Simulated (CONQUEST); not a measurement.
## Geometry relaxation of SiC (part 1 of 2)

SiC (P1, 4 atoms in the cell), computed with Kohn-Sham DFT of a periodic cell, PBE, PseudoDojo NC PBE (CONQUEST 1.3).

The structure derives from an entry of the Crystallography Open Database. The run did not end well. It belongs to a series of runs on one base structure; here: atoms moved at random by about 0.1 A.

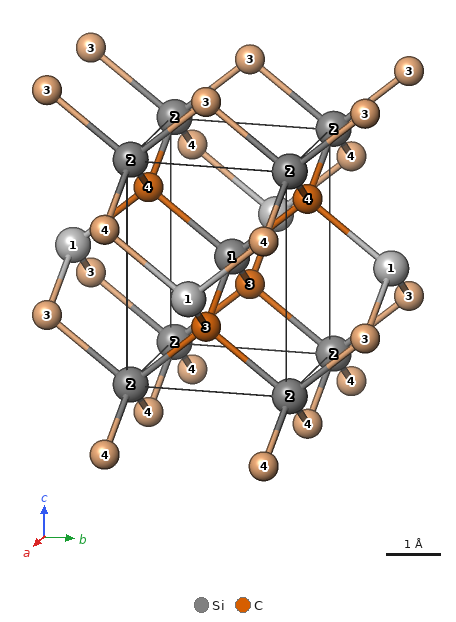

Fig. 1: The starting structure (ball-and-stick view of the cell of the calculation, seen slightly off an axis; neighbours outside the cell are drawn fainter; atoms are numbered from 1 in the order of the input). Near neighbours in the crystal (not all of them lie inside the picture): Si has 4 C at 1.69 to 2.03 Å; C has 4 Si at 1.69 to 2.03 Å.

### What the run reported

```json
{"quantity": "outcome", "value": "ended with an error"}
{"quantity": "space group (tolerance 0.01 Å)", "value": "P1 (1)"}
{"quantity": "final volume", "value": "41.38 Å³"}
{"quantity": "final cell", "value": "a = 3.082 Å, b = 3.082 Å, c = 4.358 Å, α = 90.00°, β = 90.00°, γ = 90.00°"}
{"quantity": "hardware", "value": "1 thread of Intel Xeon @ 2.90GHz (Ice Lake), 16 GiB of memory available, shared host"}
```

### What went wrong

The run ended with an error. Further notes kept with the run: Error: Failed to reduce energy in backtrack_linemin.  Final step size:       0.000000054684; back_lm:: Electronic structure dE is similar to atom movement dE; increase tolerance -0.000019389542 0.000005448078; back_lm:: Electronic structure dE is similar to atom movement dE; increase tolerance -0.000004251583 0.000001196495; back_lm:: Electronic structure dE is similar to atom movement dE; increase tolerance -0.000000933673 0.000000262822; back_lm:: Electronic structure dE is similar to atom movement dE; increase tolerance -0.000000205093 0.000000057729.

### Input
```
IO.Title SiC
IO.Coordinates coords.dat
IO.FractionalAtomicCoords T
IO.Iprint 2
IO.Iprint_init 1
General.NumberOfSpecies 2
General.PseudopotentialType hamann
AtomMove.TypeOfRun sqnm
AtomMove.FullStress T
Grid.GridCutoff 80
DM.SolutionMethod diagon
Diag.MPMesh T
Diag.GammaCentred T
Diag.MPMeshX 5
Diag.MPMeshY 5
Diag.MPMeshZ 4
Diag.kT 0.00099223
minE.SCTolerance 1e-6
SC.MaxIters 100
IO.AtomChargeOutput T
AtomMove.NumSteps 30
AtomMove.WriteExtXYZ T
AtomMove.OutputFreq 1
AtomMove.WriteXSF F
AtomMove.MaxForceTol 1e-3
IO.DumpChargeDensity T
IO.DumpTotPot T
%block ChemicalSpeciesLabel
1 28.090 Si
2 12.010 C
%endblock
```

Command:
```bash
Conquest
```

### Log
```
Simulation cell dimensions:     5.8233 a0 x     5.8233 a0 x     8.2354 a0

      Atomic coordinates (a0)
         Atom         X         Y         Z  Species
            1    2.6884    2.9852    4.0974        1
            2    5.6000    0.0735    8.2151        1
            3    0.0098    2.8970    2.3653        2
            4    2.9215    5.8087    6.4830        2

         Monkhorst-Pack mesh:   5 x   5 x   4 gamma-centred
        This calculation includes non-local pseudopotentials,
         with a maximum core radius of      7.12043063

    Job title: SiC
    Job to be run: SQNM atomic relaxation

    Ground state search:
      Support functions represented with PAO basis
      1:1 PAO to SF mapping
      Non-spin-polarised electrons
      Solving for the K matrix using diagonalisation
      Using Fermi-Dirac smearing

    Integration grid size:     24 x   24 x   36

    Integration grid spacing:  0.243 a0 x 0.243 a0 x 0.229 a0

    Number of species:  2
    --------------------------------------------------------
    |   #  mass (au)  Charge (e)  SF Rad (a0)  NSF  Label  |
    --------------------------------------------------------
    |   1     28.090       4.000        7.522   13  Si     |
    |   2     12.010       4.000        6.551   13  C      |
    --------------------------------------------------------
          SCF tolerance:                 0.00000100
          SCF iterations:               100

    The functional used will be GGA PBE96

           radial cut-off to be used is taken to be max PAO cut-off radius for this species:    7.120431

           greatest ang. mom. for making density from PAOs:  2

           radial cut-off to be used is taken to be max PAO cut-off radius for this species:    6.247137

           greatest ang. mom. for making density from PAOs:  2
    Minimum blocs/proc is      324. Maximum blocs/proc is      324
    set_atom_dens: In set_atomic_density, electrons :      16.000000000000
 matrix_size & matrix_size_padH =           52          52

    Screened ion int: energy:     -12.606153780386 Ha

    sqnm: starting SQNM atomic relaxation
    sqnm: Tolerance:   0.0010 Ha/a0 Maximum steps:   30
      PulayMixSC: Starting Pulay mixing, A_up =  0.500 A_dn =  0.500
      PulayMixSC: Spin non-polarised calculation.
          Harris-Foulkes Energy            :       -20.606573056034012 Ha
      PulayMixSC: Pulay iteration     1 residual:              0.16601E-01
          Harris-Foulkes Energy            :       -20.475786196474530 Ha
          Free Energy (E-TS)               :       -20.475801728605671 Ha
      PulayMixSC: Pulay iteration     2 residual:              0.50838E-02
          Harris-Foulkes Energy            :       -20.470563624922438 Ha
          Free Energy (E-TS)               :       -20.470563725029095 Ha
      PulayMixSC: Pulay iteration     3 residual:              0.19171E-02
          Harris-Foulkes Energy            :       -20.470432136769475 Ha
          Free Energy (E-TS)               :       -20.470432221396827 Ha
      PulayMixSC: Pulay iteration     4 residual:              0.94613E-04
          Harris-Foulkes Energy            :       -20.470428386272296 Ha
          Free Energy (E-TS)               :       -20.470428478382697 Ha
      PulayMixSC: Pulay iteration     5 residual:              0.31708E-04
          Harris-Foulkes Energy            :       -20.470428289260902 Ha
          Free Energy (E-TS)               :       -20.470428378320502 Ha
      PulayMixSC: Pulay iteration     6 residual:              0.48374E-05
          Harris-Foulkes Energy            :       -20.470428279535248 Ha
          Free Energy (E-TS)               :       -20.470428368629229 Ha
      PulayMixSC: Pulay iteration     7 residual:              0.45166E-06
      PulayMixSC: Reached SCF tolerance of  0.45166E-06 after      7 iterations
      | Number of electrons      =        16.000023
      | GS Energy as E-(1/2)TS   =       -20.470428324082238 Ha
      | Free Energy as E-TS      =       -20.470428368629229 Ha
      |* Harris-Foulkes energy   =       -20.470428279535248 Ha
      |* DFT total energy        =       -20.470428279504219 Ha

      force: Forces on atoms (Ha/a0)
      force:  Atom   X              Y              Z
      force:     1   0.0847683353  -0.0071505372   0.0785134734
      force:     2   0.0847683353  -0.0071505372   0.0785134734
      force:     3  -0.0849119719   0.0073487710  -0.0783588063
      force:     4  -0.0849119719   0.0073487710  -0.0783588063

      force: Maximum force :        0.08491197(Ha/a0) on atom         3 in x direction
      force: Force Residual:        0.11576985 Ha/a0
      force: Total stress:        -31.47714070    -1.33623214   -16.83619542 GPa
                            -1.33623214     0.92899932    -1.15458389
                           -16.83619542    -1.15458389    -9.81024282
      force: Average pressure:     13.45279474 GPa

      get_E_and_F: Change in energy during last step of electronic optimisation:  0.97257E-08

    GeomOpt - Iter:    0 MaxF:   0.08491197 Ha/a0 E:     -20.47042828 Ha dE:     0.00000000 Ha

      back_lm: Initial energy is       -20.470428 Ha
      PulayMixSC: Starting Pulay mixing, A_up =  0.500 A_dn =  0.500
      PulayMixSC: Spin non-polarised calculation.
          Harris-Foulkes Energy            :       -20.504701226081497 Ha
      PulayMixSC: Pulay iteration     1 residual:              0.71383E-03
          Harris-Foulkes Energy            :       -20.504524335193590 Ha
      PulayMixSC: Pulay iteration     2 residual:              0.25218E-03
          Harris-Foulkes Energy            :       -20.504510882503535 Ha
      PulayMixSC: Pulay iteration     3 residual:              0.72044E-04
          Harris-Foulkes Energy            :       -20.504510294575962 Ha
      PulayMixSC: Pulay iteration     4 residual:              0.18160E-04
          Harris-Foulkes Energy            :       -20.504510257449077 Ha
      PulayMixSC: Pulay iteration     5 residual:              0.16983E-05
          Harris-Foulkes Energy            :       -20.504510256263867 Ha
      PulayMixSC: Pulay iteration     6 residual:              0.21044E-06
      PulayMixSC: Reached SCF tolerance of  0.21044E-06 after      6 iterations
      | Number of electrons      =        16.000021
      |* Harris-Foulkes energy   =       -20.504510256263867 Ha
      |* DFT total energy        =       -20.504510256283169 Ha
      get_E_and_F: Change in energy during last step of electronic optimisation:  0.11852E-08

      force: Forces on atoms (Ha/a0)
      force:  Atom   X              Y              Z
      force:     1   0.0012857362   0.0157043597  -0.0165061562
      force:     2   0.0012857362   0.0157043597  -0.0165061562
      force:     3  -0.0049372714  -0.0163968200   0.0131682584
      force:     4  -0.0049372714  -0.0163968200   0.0131682584

      force: Maximum force :        0.01650616(Ha/a0) on atom         1 in z direction
      force: Force Residual:        0.02221901 Ha/a0
      force: Total stress:      -1655.45510608    -0.47267120   -26.29668001 GPa
                            -0.61859441 -1522.35989950   -26.98702127
                           -25.95944838   -26.63722034 -1589.64559236
      force: Average pressure:   1589.15353264 GPa

      back_lm: Exit after    1 iterations with energy       -20.504510 Ha

      Simulation cell dimensions:     5.8233 a0 x     5.8233 a0 x     8.2354 a0

      Atomic coordinates (a0)
         Atom         X         Y         Z  Species
            1    2.7731    2.9780    4.1759        1
            2    5.6848    0.0664    0.0582        1
            3    5.7483    2.9043    2.2869        2
            4    2.8366    5.8160    6.4046        2
    sqnm: search direction has magnitude          0.02215733

    GeomOpt - Iter:    1 MaxF:   0.01650616 Ha/a0 E:     -20.50451026 Ha dE:    -0.03408198 Ha
```
